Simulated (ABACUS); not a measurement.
# Energy of TlBiSe2 along an even scaling of the cell

System: TlBiSe2 (4 atoms in the cell).
Method: Kohn-Sham DFT of a periodic cell, PBEsol, PseudoDojo NC SR 0.4.1 PBEsol standard, no spin polarisation (ABACUS 3.10.1).

The 5 runs differ only in the geometry, by an even scaling of the cell at fixed fractional positions. The structure derives from a Materials Project entry.

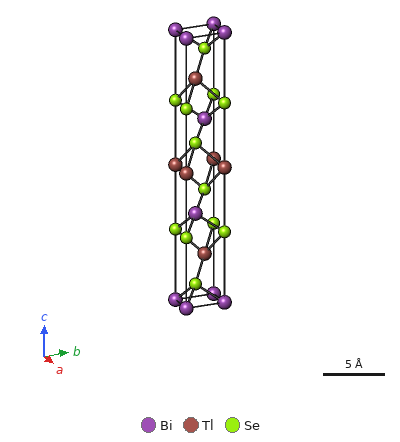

Figure 1. The structure of run 3 (ball-and-stick view of the cell 3 times as large as that of the calculation, set on its symmetry axes, seen slightly off an axis). An atom can appear more than once, as a periodic image.

### Input file of run 3
```
INPUT_PARAMETERS
suffix              TlBiSe2
calculation         scf
basis_type          pw
pseudo_dir          ./
symmetry            1
dft_functional      pbesol
ecutwfc             87
pseudo_rcut         7
nspin               1
nbands              36
ks_solver           dav
smearing_method     fd
smearing_sigma      0.00367493
scf_thr             1e-08
scf_nmax            100
mixing_type         broyden
mixing_beta         0.7
cal_force           1
cal_stress          1
kpar                4
```

### File STRU of run 3
```
ATOMIC_SPECIES
Bi 208.9804 Bi.upf
Tl 204.3800 Tl.upf
Se 78.9710 Se.upf

LATTICE_CONSTANT
1.8897261246

LATTICE_VECTORS
2.1267935388 1.2279048221 7.5340732455
-2.1267935388 1.2279048221 7.5340732455
0.0000000000 -2.4558096442 7.5340732455

ATOMIC_POSITIONS
Direct

Bi
0.0
1
0.0000000000 0.0000000000 0.0000000000 1 1 1

Tl
0.0
1
0.5000000000 0.5000000000 0.5000000000 1 1 1

Se
0.0
2
0.2611963700 0.2611963700 0.2611963700 1 1 1
0.7388036300 0.7388036300 0.7388036300 1 1 1
```

### File KPT of run 3
```
K_POINTS
0
Gamma
7 7 7 0 0 0
```

Command:
```bash
OMP_NUM_THREADS=1 mpirun -np 4 abacus > log
```

Run 4 differs from it as follows:
```diff
-2.1267935388 1.2279048221 7.5340732455
--2.1267935388 1.2279048221 7.5340732455
-0.0000000000 -2.4558096442 7.5340732455
+2.1411642013 1.2362017280 7.5849806900
+-2.1411642013 1.2362017280 7.5849806900
+0.0000000000 -2.4724034560 7.5849806900
```

### Results, with one run withheld

```tsv
run	volume per atom (Å³)	free energy per atom, from the lowest run given (meV)	pressure (GPa)	gap on the mesh (eV)
1	28.308	3.54	1.53	0.01
2	28.911	0.00	0.37	0.04
3	29.513	0.58	−0.67	0.09
4	30.115	?	?	?
5	30.717	12.41	−2.42	0.17
```

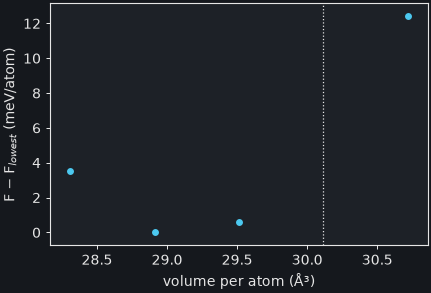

Figure 2. Free energy per atom of the runs given; the dotted line marks run 4.

Estimate the energy of run 4 from the others.

A quadratic polynomial in V^(−2/3) (the Birch–Murnaghan form), fitted to the 4 runs given, misses them by at most 0.01 meV per atom. With x = V^(−2/3) − 0.10512 Å⁻², it reads F = 0.018945 − 977.21 x + 9.2922e+05 x² (meV per atom). At run 4 it gives 4.83 meV per atom, and the run itself gives 4.85. The slope of the fit gives a pressure −dF/dV of −1.59 GPa there, and the run prints −1.59 GPa. The fit has its minimum at 29.122 Å³ per atom, where V d²F/dV² gives 50.7 GPa. Cell shape and fractional positions are held, so this is the stiffness under even scaling; the relaxed bulk modulus wasn't computed. The gap on the mesh goes, without turning, from 0.01 eV in run 1 to 0.17 eV in run 5; run 4 has 0.13 eV. These are gaps of this functional on this mesh, which can miss the band edges; they aren't the measured gap.

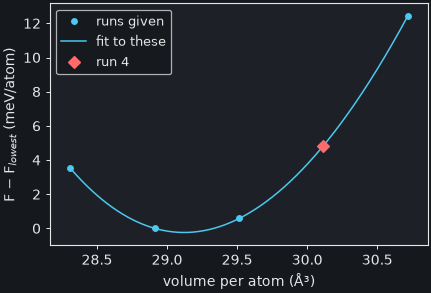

Figure 3. The fit and the withheld run.

### Some lines of the output (run 4)
```
[...]
                             Volume (A^3) = 120.46
 E_Fermi        0.6161162383         8.3826914714
 E_Fermi        0.6288907598         8.5564977531
 E_Fermi        0.6243453260         8.4946539529
 E_Fermi        0.6243275098         8.4944115520
 E_Fermi        0.6246499351         8.4987983725
 E_Fermi        0.6246908129         8.4993545434
 E_Fermi        0.6247080573         8.4995891663
 E_KS(sigma->0) -769.7955954916      -10473.6063939895
 E_Fermi        0.6247098113         8.4996130299
 final etot is -10473.606576 eV
 EFERMI = 8.4996130299 eV
 TOTAL-PRESSURE: -15.946954 KBAR
 !FINAL_ETOT_IS -10473.6065760469864472 eV
```

Notes: Spin–orbit coupling is left out, which matters for Bi and Tl.

Cost: 5 timed runs behind this (PBEsol equation of state; inputs of 4 atoms) took 6.7 to 9.1 min of wall time each (median 6.8 min), on 4 MPI ranks of Intel Xeon Platinum 8259CL (Skylake/Cascade Lake). The hosts were shared with other jobs, which can slow a run.
